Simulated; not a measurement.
# Calculations on MgO

**1. Vibrations**

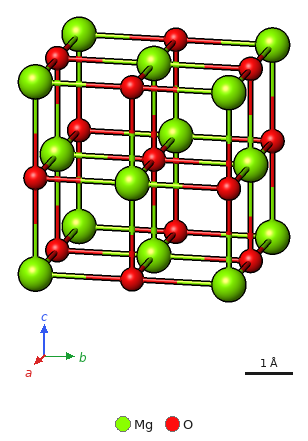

Lattice vibrations of crystalline MgO at 1.02 times its rest volume, at the zone centre. Style: ball-and-stick. Shown: the conventional cell (4 times the calculation's cell), slightly off an axis. Lengths and directions refer to the drawn axes.

Theory: DFT PBE, scalar-relativistic, plane waves, PAW.

Input file:
```yaml
crystal:
  lattice:
    - [0.0, 2.1410088981, 2.1410088981]
    - [2.1410088981, 0.0, 2.1410088981]
    - [2.1410088981, 2.1410088981, 0.0]
  atoms:
    - { symbol: Mg, position: [0.0, 0.0, 0.0] }
    - { symbol: O, position: [0.5, 0.5, 0.5] }
basis:
  ecutwfc: 420
kpoints:
  mp_grid: { grid: [10, 10, 10] }
hamiltonian:
  xc: pbe
scf:
  occupations: { method: fixed }
output:
  eigenvalues: true
phonons:
  method: dfpt
  dielectric: true
  rigid_motions: translations
  eigenvectors: true
```

Run as
```bash
dft run input.yaml --threads 1 --pin off --max-ram 3072MiB --backend cpu --events-out ev --progress --plain --runs-dir out
```

Frequencies are those without the non-analytic (LO–TO) term.

Give the spectrum at this point.

The calculation's cell holds 2 atoms, so there are 3 optical modes, in 1 level. The optical modes span T₁u. No level is unstable.

| level | symmetry | frequency (cm⁻¹) | activity |
| --- | --- | --- | --- |
| 1 | T₁u | 346 | infrared-active |

The displacement patterns (one member of each degenerate set):

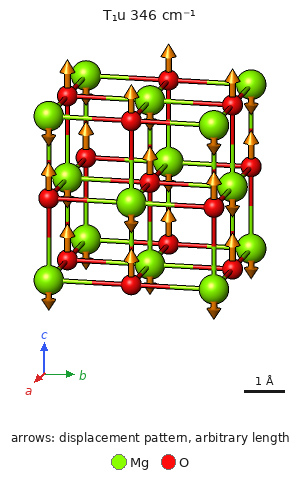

**2. One mode**

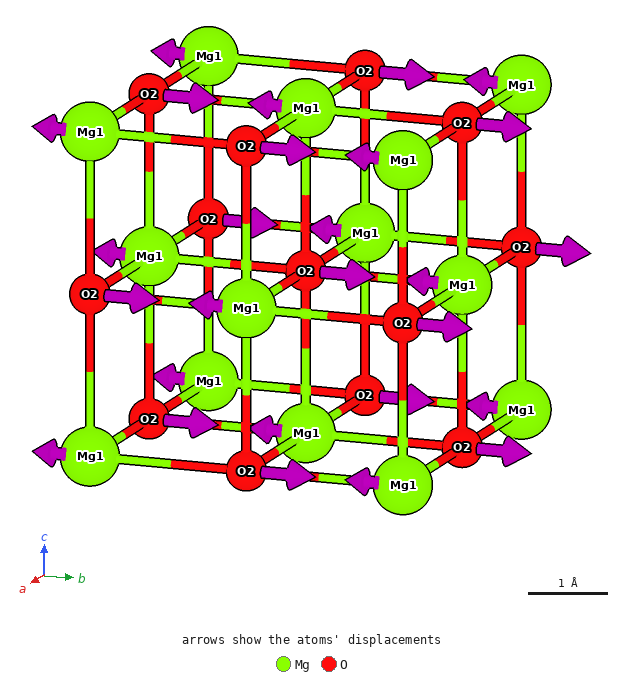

One vibrational mode of crystalline MgO at the zone centre. Displacements are drawn as purple arrows; their common scale and sign are arbitrary. A ball-and-stick model of the conventional cell (4 times the calculation's cell), seen slightly off an axis. Lengths and directions refer to the drawn axes.

All numbers below come from DFT PBE, scalar-relativistic, plane waves, PAW.

Input file:
```yaml
crystal:
  lattice:
    - [0.0, 2.1269229054, 2.1269229054]
    - [2.1269229054, 0.0, 2.1269229054]
    - [2.1269229054, 2.1269229054, 0.0]
  atoms:
    - { symbol: Mg, position: [0.0, 0.0, 0.0] }
    - { symbol: O, position: [0.5, 0.5, 0.5] }
basis:
  ecutwfc: 420
kpoints:
  mp_grid: { grid: [10, 10, 10] }
hamiltonian:
  xc: pbe
scf:
  occupations: { method: fixed }
output:
  eigenvalues: true
phonons:
  method: dfpt
  dielectric: true
  rigid_motions: translations
  eigenvectors: true
```

Run as
```bash
dft run input.yaml --threads 1 --pin off --max-ram 3072MiB --backend cpu --events-out ev --progress --plain --runs-dir out
```

Frequencies are those without the non-analytic (LO–TO) term.

Q: What mode is this, and where does it lie in the spectrum?

A: This is the T₁u mode (triply degenerate; one member of the set is drawn) at 365 cm⁻¹, the only optical level, infrared-active by symmetry. The O sublattice moves against the Mg sublattice, along b; it stretches short Mg–O bonds (2.13 Å); the kinetic energy is shared as O 60 %, Mg 40 %. Its infrared intensity is 29 (D/Å)²/amu for the set. The value is the transverse one; the longitudinal partner lies at 678 cm⁻¹.

**3. One mode**

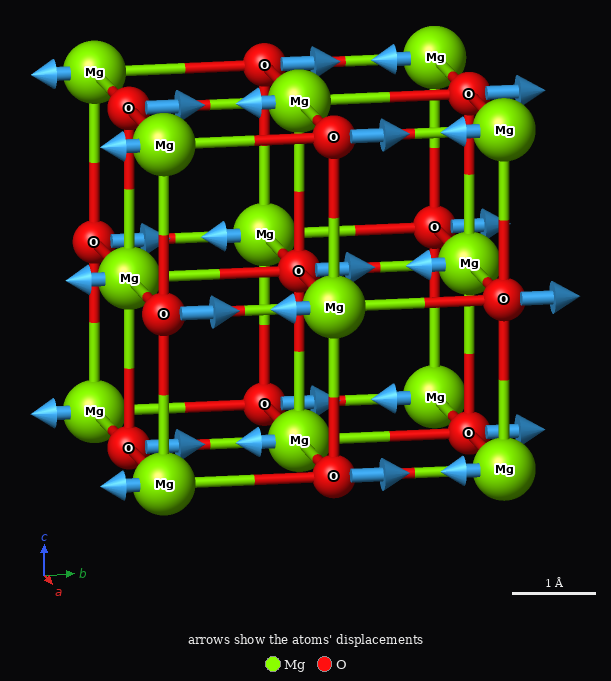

One vibrational mode of a crystal of MgO relaxed at 3 GPa at the zone centre. The blue arrows are the displacements of the atoms (eigenvector over the root of the mass), of arbitrary overall length and sign. A ball-and-stick model of the conventional cell (4 times the calculation's cell), seen slightly off an axis. Lengths and directions refer to the drawn axes.

These are results of DFT PBE, scalar-relativistic, plane waves, PAW, not measurements. (plane-wave cutoff 420 eV; k-point mesh 10 × 10 × 10; occupations fixed; target pressure 3 GPa; no spin polarisation)

Frequencies are those without the non-analytic (LO–TO) term.

**What mode is this, and where does it lie in the spectrum?**

This is the T₁u mode (triply degenerate; one member of the set is drawn) at 383 cm⁻¹, the only optical level, infrared-active by symmetry. The O sublattice moves against the Mg sublattice, along b; it stretches short Mg–O bonds (2.11 Å); the kinetic energy is shared as O 60 %, Mg 40 %. Its infrared intensity is 28 (D/Å)²/amu for the set. The value is the transverse one; the longitudinal partner lies at 692 cm⁻¹.

**4. Softest mode**

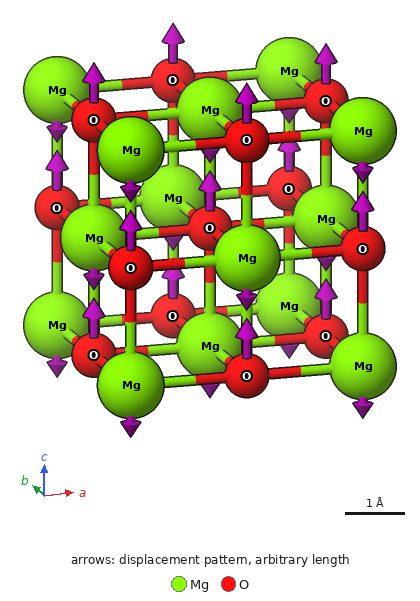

The lowest optical mode of a crystal of MgO relaxed at 8 GPa, space group Fm-3m (No. 225), at the zone centre. Displacements are drawn as purple arrows; their common scale and sign are arbitrary. Style: ball-and-stick. Shown: the conventional cell (4 times the calculation's cell), slightly off an axis. Lengths and directions refer to the drawn axes.

All numbers below come from an electronic-structure code, DFT PBE, scalar-relativistic, plane waves, PAW.

Input
```yaml
crystal:
  lattice:
    - [0.0, 2.0927575063, 2.0927575063]
    - [2.0927575063, 0.0, 2.0927575063]
    - [2.0927575063, 2.0927575063, 0.0]
  atoms:
    - { symbol: Mg, position: [0.0, 0.0, 0.0] }
    - { symbol: O, position: [0.5, 0.5, 0.5] }
basis:
  ecutwfc: 420
kpoints:
  mp_grid: { grid: [10, 10, 10] }
hamiltonian:
  xc: pbe
scf:
  occupations: { method: fixed }
output:
  eigenvalues: true
phonons:
  method: dfpt
  dielectric: true
  rigid_motions: translations
  eigenvectors: true
```

Launched with:
```bash
dft run input.yaml --threads 1 --pin off --max-ram 3072MiB --backend cpu --events-out ev --progress --plain --runs-dir out
```

Frequencies are those without the non-analytic (LO–TO) term.

Q: Is this crystal at a minimum with respect to the drawn distortion?

A: Yes: this softest mode has a real frequency, and so have all others here. That speaks for this wave vector alone: the rest of the zone isn't judged here. This is the T₁u mode (triply degenerate; one member of the set is drawn) at 410 cm⁻¹, the only optical level, infrared-active by symmetry. The O sublattice moves against the Mg sublattice, along c; it stretches short Mg–O bonds (2.09 Å); the kinetic energy is shared as O 60 %, Mg 40 %. Its infrared intensity is 28 (D/Å)²/amu for the set. The value is the transverse one; the longitudinal partner lies at 714 cm⁻¹.

**5. Softest mode**

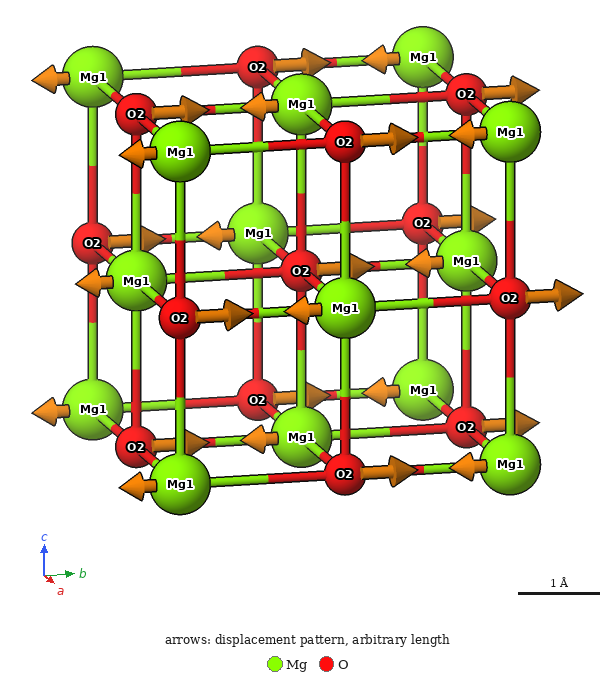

The lowest optical mode of crystalline MgO at 0.98 times its rest volume, space group Fm-3m (No. 225), at the zone centre. The orange arrows give the relative displacements of the atoms. The picture is a ball-and-stick view of the conventional cell (4 times the calculation's cell), seen slightly off an axis. Lengths and directions refer to the drawn axes.

Method: DFT PBE, scalar-relativistic, plane waves, PAW. (plane-wave cutoff 420 eV; k-point mesh 10 × 10 × 10; occupations fixed; no spin polarisation)

Frequencies are those without the non-analytic (LO–TO) term.

Is this crystal at a minimum with respect to the drawn distortion?

Yes: this softest mode has a real frequency, and so have all others here. That speaks for this wave vector alone: the rest of the zone isn't judged here. This is the T₁u mode (triply degenerate; one member of the set is drawn) at 383 cm⁻¹, the only optical level, infrared-active by symmetry. The O sublattice moves against the Mg sublattice, along b; it stretches short Mg–O bonds (2.11 Å); the kinetic energy is shared as O 60 %, Mg 40 %. Its infrared intensity is 28 (D/Å)²/amu for the set. The value is the transverse one; the longitudinal partner lies at 693 cm⁻¹.

Time and hardware: 5 timed runs behind this (PBE phonon) took 5 to 5.9 s of wall time each (median 5.3 s), on one thread of Intel Xeon 6975P-C (Granite Rapids). The hosts were shared, and the program was a development build.
